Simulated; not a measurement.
## Band-structure calculation, with input and output: InSe

The run: band-structure calculation of InSe (P6₃/mmc, 8 atoms in the cell). Method and program: DFT PBE+D3(BJ), scalar-relativistic, plane waves, PAW, no spin polarisation.

The structure derives from an entry of the Crystallography Open Database. Figures and captions count atoms from 1; the log counts them from 0 in places.

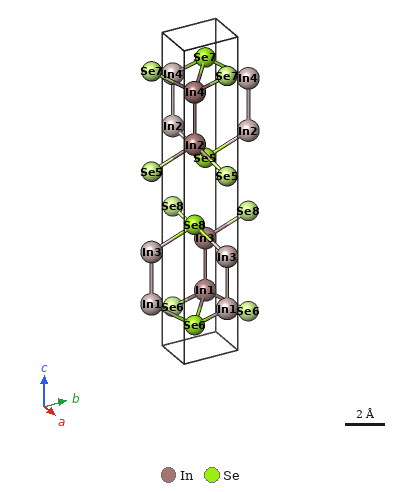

Figure 1. The structure as given in the input (ball-and-stick view of the cell of the calculation, seen slightly off an axis; neighbours outside the cell are drawn fainter; atoms are numbered from 1 in the order of the input). An atom can appear more than once, as a periodic image. Near neighbours in the periodic cell (some may lie outside the picture): In has 1 In at 2.79 Å and 3 Se at 2.66 Å; Se has 3 In at 2.66 Å.

**The input**
```yaml
crystal:
  lattice:
    - [4.0317714919, 0.0, 0.0]
    - [-2.0158857459, 3.4916165342, 0.0]
    - [0.0, 0.0, 16.7623715586]
  atoms:
    - { symbol: In, position: [0.3333333333, 0.6666666667, 0.1666581951] }
    - { symbol: In, position: [0.6666666667, 0.3333333333, 0.6666581951] }
    - { symbol: In, position: [0.3333333333, 0.6666666667, 0.3333418049] }
    - { symbol: In, position: [0.6666666667, 0.3333333333, 0.8333418049] }
    - { symbol: Se, position: [0.3333333333, 0.6666666667, 0.5898711339] }
    - { symbol: Se, position: [0.6666666667, 0.3333333333, 0.0898711339] }
    - { symbol: Se, position: [0.3333333333, 0.6666666667, 0.9101288661] }
    - { symbol: Se, position: [0.6666666667, 0.3333333333, 0.4101288661] }
basis:
  ecutwfc: 420
kpoints:
  mp_grid: { grid: [12, 12, 2] }
  band_path:
    path:
      - [[0.0, 0.0, 0.0], [0.5, 0.0, 0.0], [0.33333333, 0.33333333, 0.0], [0.0, 0.0, 0.0], [0.0, 0.0, 0.5], [0.5, 0.0, 0.5], [0.33333333, 0.33333333, 0.5], [0.0, 0.0, 0.5]]
      - [[0.5, 0.0, 0.5], [0.5, 0.0, 0.0]]
      - [[0.33333333, 0.33333333, 0.5], [0.33333333, 0.33333333, 0.0]]
    npoints: 14
hamiltonian:
  xc: pbe
  dispersion: d3bj
scf:
  occupations: { method: gaussian, width: 0.02 }
  n_extra_bands: 20
output:
  forces: true
  stress: true
  eigenvalues: true
  populations: true
  dos: { projected: true, de: 0.02, nscf_kmesh: { grid: [18, 18, 3] } }
  bader: true
  write_density: true
  write_potential: true
  elf: true
  volumetric_format: npy
```

Launched with:
```bash
dft run input.yaml --threads 2 --pin off --max-ram 5120MiB --backend cpu --events-out ev --progress --plain --runs-dir out
```

**The program's output**
```
scf.n_extra_bands = 20 over 58 filled bands (N_el = 116.0): the run solves 78 bands
Engine: dft, x86_64-unknown-linux-gnu
Pseudopotentials: kind: paw
Pseudopotential: In, paw, valence charge 13, recommended cutoff 420 eV (normal), In.paw
Pseudopotential: Se, paw, valence charge 16, recommended cutoff 420 eV (normal), Se.paw
Functional definition: PBE
  parameter kappa = 0.804
  parameter beta = 0.06672455060314922
  exchange = pbe_x(kappa = kappa, mu = beta*pi^2/3)
  correlation = pbe_c(beta = beta)
Crystal: 8 atoms, lattice volume = 235.971 Å³
Basis set: ecut = 420 eV, 4629 PW (Γ), exchange–correlation on 54×54×240 points (8 copies of the dense FFT grid, shifted against one another)
Bands: 78, of which v1, the nominal top of the filled ones, is band 58 counted from 1 (57 counted from 0)
Symmetry: 24 space group operations
Space group: P63/mmc (ITA 194), of the structure as read, at distance tolerance 6.2e-5 Å
k-points: 38 of 288
Non-local potential: In, projectors of the file, l = 0: 2, l = 1: 2, l = 2: 2, l = 3: 2
Non-local potential: Se, projectors of the file, l = 0: 2, l = 1: 2, l = 2: 3, l = 3: 1
PAW form: soft (Blöchl's): semilocal exchange-correlation on the pseudo side does not see the compensation charge
PAW one-centre angular grid: In, 590 points (default); XC on 64 Gauss nodes
PAW one-centre angular grid: Se, 590 points (default); XC on 64 Gauss nodes
Initial density: superposition of atomic densities (neutral atoms: chi_scale 0, normalization atom), corrected by the library's trained network
Initial wavefunctions: pseudopotential atomic-orbital guess
Functional: x = pbe(κ = 0.804, μ = 0.2195149727645171), c = pbe(β = 0.06672455060314922)
SCF iter   1: F=—  HF=-44274.158922 eV  |F-HF|=—  |Δ(HF+E_count)|=         —  Δρ=1.56e-3  dr2=1.49e-2  ethr=1.77e-3  ⟨swp⟩=6.0  Hψ=11554  notcnv=0  defer=197
preconditioner: auto → Resta (q_TF=auto, 2.424 Å⁻¹)  ε∞=2.8  [insulator: Δε(μ)=0.365 eV  Ē_g=15.505 eV  σ=0.020 eV  W_gap=1.00  n_scr=66 (ndim 8)  ℏωp=21.1 eV  f_vac=0.085  D(μ)=0.00/eV (n_scr^D=0)  ε∞_Penn≈2.8]
SCF iter   2: F=—  HF=-44274.152104 eV  |F-HF|=—  |Δ(HF+E_count)|=   6.82e-3  Δρ=7.56e-4  dr2=1.45e-3  ethr=1.28e-5  ⟨swp⟩=2.0  Hψ=5032  notcnv=0  defer=591
SCF iter   3: F=—  HF=-44274.152095 eV  |F-HF|=—  |Δ(HF+E_count)|=   9.18e-6  Δρ=3.92e-4  dr2=3.11e-4  ethr=1.25e-6  ⟨swp⟩=2.2  Hψ=3678  notcnv=0  defer=591
SCF iter   4: F=—  HF=-44274.152298 eV  |F-HF|=—  |Δ(HF+E_count)|=   2.03e-4  Δρ=9.42e-5  dr2=1.69e-5  ethr=2.68e-7  ⟨swp⟩=2.0  Hψ=3817  notcnv=0  defer=591
SCF iter   5: F=—  HF=-44274.152370 eV  |F-HF|=—  |Δ(HF+E_count)|=   7.20e-5  Δρ=2.64e-5  dr2=3.46e-6  ethr=1.46e-8  ⟨swp⟩=2.0  Hψ=4570  notcnv=0  defer=591
SCF iter   6: F=—  HF=-44274.152373 eV  |F-HF|=—  |Δ(HF+E_count)|=   2.68e-6  Δρ=9.16e-6  dr2=2.46e-7  ethr=2.99e-9  ⟨swp⟩=3.0  Hψ=4216  notcnv=0  defer=591
SCF iter   7: F=-44274.152373 eV  HF=-44274.152373 eV  |F-HF|=1.33e-8  |Δ(HF+E_count)|=   1.92e-7  Δρ=3.01e-6  dr2=2.04e-8  ethr=8.62e-11  ⟨swp⟩=15.3  Hψ=23259  notcnv=0
SCF 1 converged in 7 iterations: F = -44274.152373 eV  dr2 = 2.04e-8
  greatest PAW one-centre occupation: 1.000 electrons in one spin orbital (limit 2), on the Se atom at site 7 (counted from 0), in its partial waves of l = 2
```

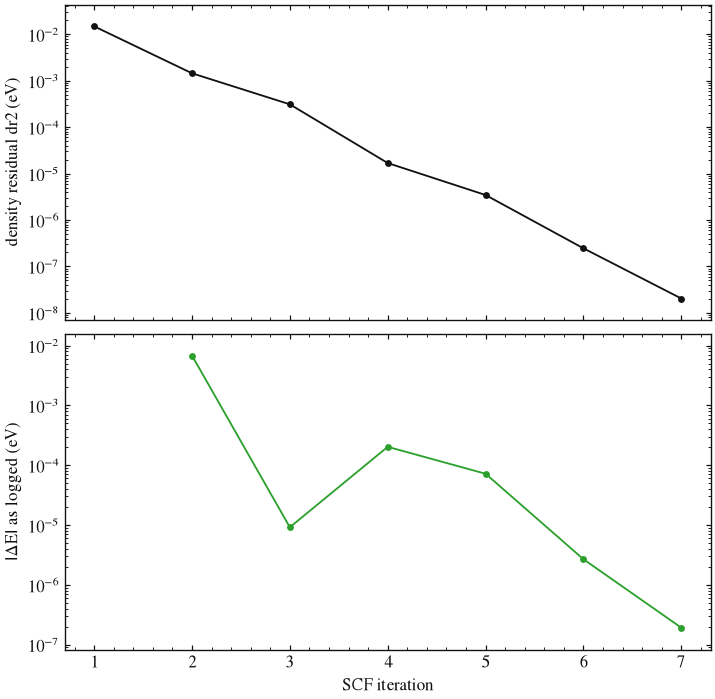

Figure 2. Convergence of the self-consistent field: density residual dr2 and size of the energy change against the SCF iteration. The residual falls at every step.

```
NSCF: frozen V_eff on 129 k-points
NSCF: frozen V_eff on 74 k-points
SCF converged after 7 iterations
Free energy (F): -44274.152373 eV
Harris-Foulkes:  -44274.152373 eV  (|F-HF|=1.33e-8)
Internal energy: -44274.152373 eV  (E = F + TS)
E sigma→0 (E₀):  -44274.152373 eV
Fermi energy:    7.346237 eV
--- Per-component energies (eV) ---
  E_band       = -1835.076816
  E_kinetic    = 1444.748487
  E_local      = -15827.375064  (includes V_loc(G=0)·N_el)
  E_nonlocal   = -914.110601
  E_hartree    = 7294.414895
  E_xc         = -1277.246876
  E_vxc        = -788.724638  (∫ρ·V_xc dr)
  E_paw        = -24265.400315  (= ΣΔE_a)
  E_vpaw       = -338.443163  (= ΣTr[D̂ρ^β])
  E_aug_tail   = -0.002316  (compensation charges beyond the density's cutoff)
  E_ewald      = -10726.805405
  E_disp       = -2.375178  (pairwise vdW)
  E_smearing   = -0.000000  (= −TS)
  E_closure    = -0.000000  (closes the sum)
  Σ components = -44274.152373   (vs F -44274.152373, Δ=0.00e0)
--- Forces (eV/Å), atoms counted from 1 ---
  atom   1  In     0.00000000    -0.00000000     0.00191244
  atom   2  In    -0.00000000     0.00000000     0.00191244
  atom   3  In     0.00000000    -0.00000000    -0.00191244
  atom   4  In    -0.00000000     0.00000000    -0.00191244
  atom   5  Se     0.00000000    -0.00000000     0.00159760
  atom   6  Se    -0.00000000     0.00000000     0.00159760
  atom   7  Se     0.00000000    -0.00000000    -0.00159760
  atom   8  Se    -0.00000000     0.00000000    -0.00159760
  max |Σ_I F_I| component: 6.94e-18 eV/Å
--- Stress (GPa, compression-positive) ---
        0.000794      -0.000000       0.000000
       -0.000000       0.000794       0.000000
        0.000000       0.000000      -0.004165
  P = ⅓ Tr σ = -0.0009 GPa (-0.009 kbar)
--- Band table (eV; the first three rows and the last of 38) ---
  k-point 0: bands = ["-40.2648", "-40.2648", "-40.2648", "-40.2648", "-40.2648", "-40.2648", "-40.2648", "-40.2648", "-40.2383", "-40.2383", "-40.2383", "-40.2383", "-40.2381", "-40.2381", "-40.2381", "-40.2381", "-40.2283", "-40.2283", "-40.2283", "-40.2283", "-7.6198", "-7.6190", "-7.4334", "-7.4334", "-7.4330", "-7.4330", "-7.3494", "-7.3494", "-7.3493", "-7.3493", "-7.3422", "-7.3422", "-7.3421", "-7.3421", "-7.1664", "-7.1664", "-7.1662", "-7.1662", "-7.1421", "-7.1372", "-6.2952", "-6.1674", "-6.0061", "-5.8658", "0.8694", "1.2128", "2.8909", "3.7622", "5.6357", "5.7852", "5.7852", "5.8562", "5.8562", "5.9975", "5.9975", "6.0732", "6.0732", "7.1618", "7.5307", "8.9064", "9.2908", "9.3001", "11.3624", "11.3624", "11.5110", "11.5110", "12.2525", "12.5681", "12.5681", "12.8471", "12.8471", "13.0620", "14.6033", "15.0826", "15.6821", "15.6821", "15.8413", "15.9344"]
  k-point 1: bands = ["-40.2648", "-40.2648", "-40.2648", "-40.2648", "-40.2648", "-40.2648", "-40.2648", "-40.2648", "-40.2383", "-40.2383", "-40.2383", "-40.2383", "-40.2381", "-40.2381", "-40.2381", "-40.2381", "-40.2283", "-40.2283", "-40.2283", "-40.2283", "-7.6194", "-7.6194", "-7.4332", "-7.4332", "-7.4332", "-7.4332", "-7.3493", "-7.3493", "-7.3493", "-7.3493", "-7.3421", "-7.3421", "-7.3421", "-7.3421", "-7.1663", "-7.1663", "-7.1663", "-7.1663", "-7.1397", "-7.1397", "-6.2454", "-6.2454", "-5.9218", "-5.9218", "1.0204", "1.0204", "3.2991", "3.2991", "5.8146", "5.8146", "5.8146", "5.8146", "6.0414", "6.0414", "6.0414", "6.0414", "6.2471", "6.2471", "8.3893", "8.3893", "9.3089", "9.3089", "11.4297", "11.4297", "11.4297", "11.4297", "12.6465", "12.6465", "12.7129", "12.7129", "12.7129", "12.7129", "14.8136", "14.8136", "15.9024", "15.9024", "15.9024", "15.9024"]
  k-point 2: bands = ["-40.2648", "-40.2648", "-40.2648", "-40.2648", "-40.2648", "-40.2648", "-40.2648", "-40.2648", "-40.2383", "-40.2383", "-40.2383", "-40.2383", "-40.2381", "-40.2381", "-40.2381", "-40.2381", "-40.2283", "-40.2283", "-40.2283", "-40.2283", "-7.6193", "-7.6185", "-7.4592", "-7.4556", "-7.4324", "-7.4319", "-7.3791", "-7.3751", "-7.3447", "-7.3445", "-7.3440", "-7.3440", "-7.3388", "-7.3387", "-7.1892", "-7.1861", "-7.1670", "-7.1668", "-7.1108", "-7.1103", "-6.2205", "-6.0971", "-5.9391", "-5.8029", "0.9192", "1.2331", "2.9271", "3.6363", "5.2695", "5.4515", "5.4953", "5.6912", "5.7026", "5.7711", "5.9200", "6.0068", "6.0205", "7.1200", "8.0485", "9.0817", "9.6297", "9.6671", "10.9707", "11.1749", "11.4434", "11.5693", "12.1423", "12.3998", "12.5796", "12.7199", "12.9931", "13.2066", "14.7266", "15.0860", "15.4455", "15.5556", "15.5996", "15.8706"]
  k-point 37: bands = ["-40.2647", "-40.2647", "-40.2647", "-40.2647", "-40.2647", "-40.2647", "-40.2646", "-40.2646", "-40.2384", "-40.2384", "-40.2383", "-40.2383", "-40.2383", "-40.2383", "-40.2381", "-40.2381", "-40.2282", "-40.2282", "-40.2282", "-40.2282", "-7.7307", "-7.7307", "-7.6363", "-7.6363", "-7.5604", "-7.5604", "-7.4533", "-7.4533", "-7.3416", "-7.3416", "-7.3039", "-7.3039", "-7.2918", "-7.2918", "-7.2009", "-7.2009", "-7.1989", "-7.1989", "-7.0001", "-7.0001", "-4.8833", "-4.8833", "-4.8205", "-4.8205", "0.9991", "0.9991", "1.7618", "1.7618", "3.2294", "3.2294", "3.6959", "3.6959", "4.6192", "4.6192", "4.7623", "4.7623", "5.6363", "5.6363", "8.9202", "8.9202", "9.4273", "9.4273", "10.5841", "10.5841", "11.4816", "11.4816", "12.7741", "12.7741", "13.6857", "13.6857", "14.3393", "14.3393", "14.4368", "14.4368", "15.7481", "15.7481", "15.8982", "15.8982"]
--- Löwdin populations: 8 sites ---
  site symbol       q [e]
     0     In     12.7677
     1     In     12.7677
     2     In     12.7677
     3     In     12.7677
     4     Se     16.1793
     5     Se     16.1793
     6     Se     16.1793
     7     Se     16.1793
  spilling = 0.001825 (of n_electrons = 116.000000)
--- Bader charges: 8 sites ---
  site symbol  charge [e]  shift [e]
     0     In      0.6918     0.0017
     1     In      0.6918     0.0017
     2     In      0.6919     0.0017
     3     In      0.6918     0.0017
     4     Se     -0.6918     0.0017
     5     Se     -0.6918     0.0017
     6     Se     -0.6918     0.0017
     7     Se     -0.6919     0.0017
  estimated error of the sums over rays = 2.7e-4 e
```

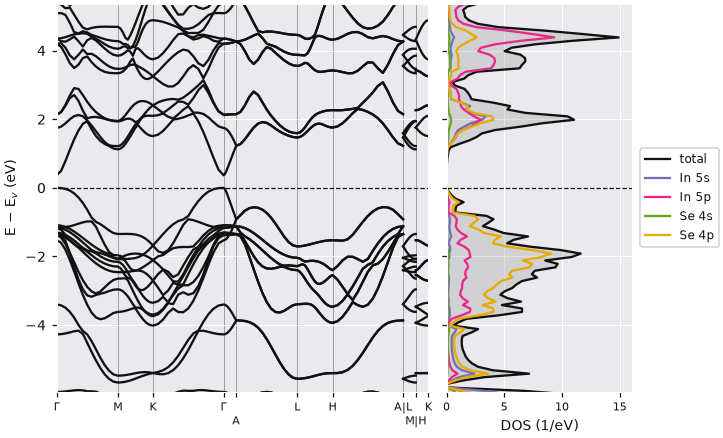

Figure 3. Band structure along Γ–M–K–Γ–A–L–H–A|L–M|H–K and density of states (projected on Löwdin-orthogonalised atomic shells), with energies from the valence-band top. There is a gap of 0.37 eV on this path, direct, at Γ.

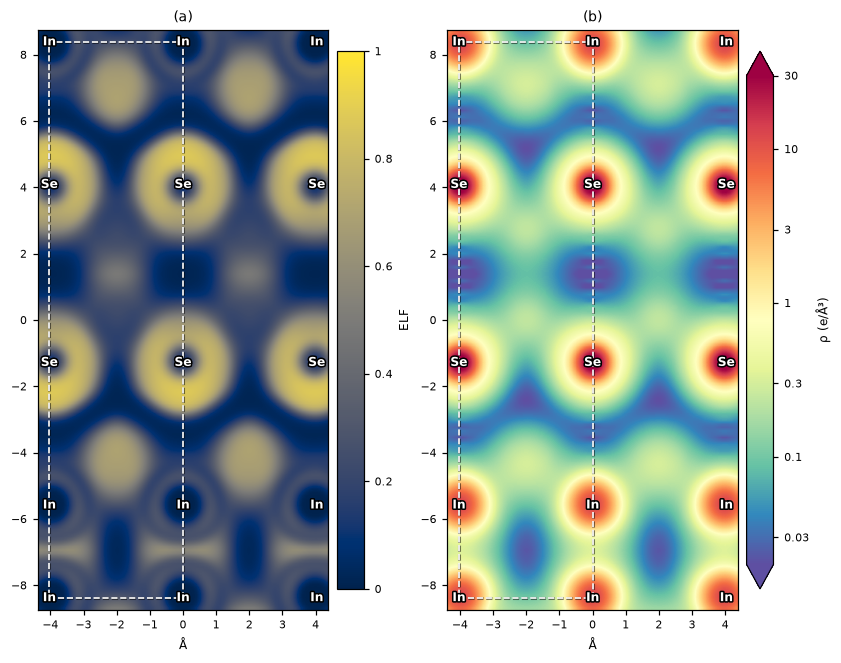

Figure 4. (a) ELF; (b) valence electron density on the (100) plane of the conventional cell. In–In (2.79 Å): ρ is about 0.34 e/Å³ halfway; the ELF is about 0.55 at the midpoint. Away from the nuclei the density in this plane falls to 0.005 e/Å³ at its lowest. The plotted fields are those of the smooth pseudo-waves, so they aren't physical inside the PAW spheres.

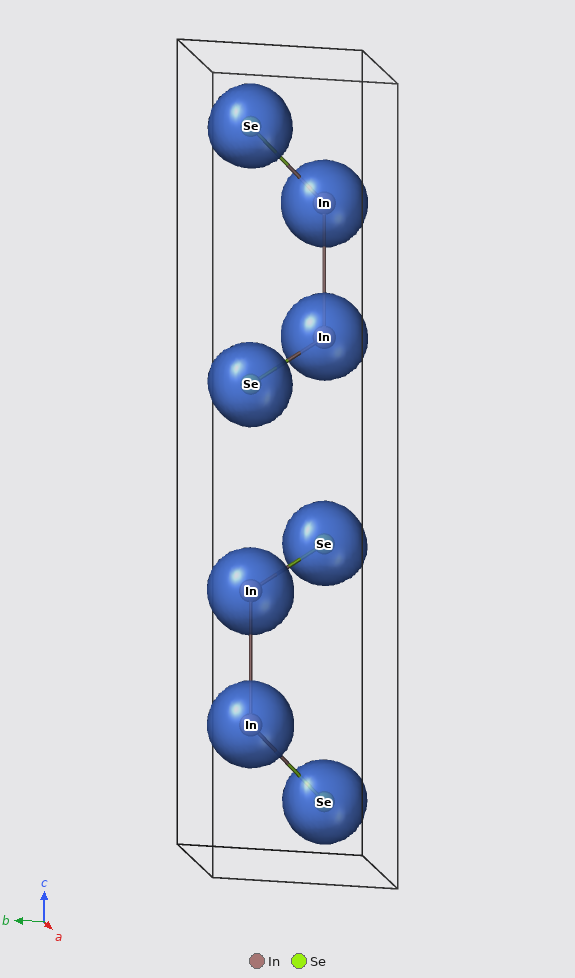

Figure 5. Isosurface of the valence electron density at 0.8 e/Å³ (blue), seen at an oblique angle. Sticks mark near contacts. The outline is the cell set on symmetry axes. At this value the density breaks into separate islands; it holds about 70 % of the electrons treated as valence (semicore included). It is pinched off along the In–Se (2.66 Å) and In–In (2.79 Å) contacts. On the grid the lowest density along these lines, outside the cores, is 0.38 e/Å³ (In–Se, 2.66 Å) and 0.34 e/Å³ (In–In, 2.79 Å).

**Results in brief**

| quantity | value |
| --- | --- |
| outcome | converged |
| space group (tolerance 0.01 Å) | P6₃/mmc (194) |
| electrons treated | 116 |
| free energy | −44274.1524 eV |
| Fermi energy | 7.346 eV |
| gap on the k-point mesh | 0.37 eV |
| gap on the band path | 0.37 eV |
| pressure | 0.00 GPa |
| largest force (length of the vector) | 0.002 eV/Å |
| hardware | 2 threads of Intel Xeon @ 2.50GHz (Skylake/Cascade Lake), 189 GiB of memory available, shared host |
| wall time | 3.2 min (CPU time 6.3 min) |
| peak memory | 1.5 GiB |
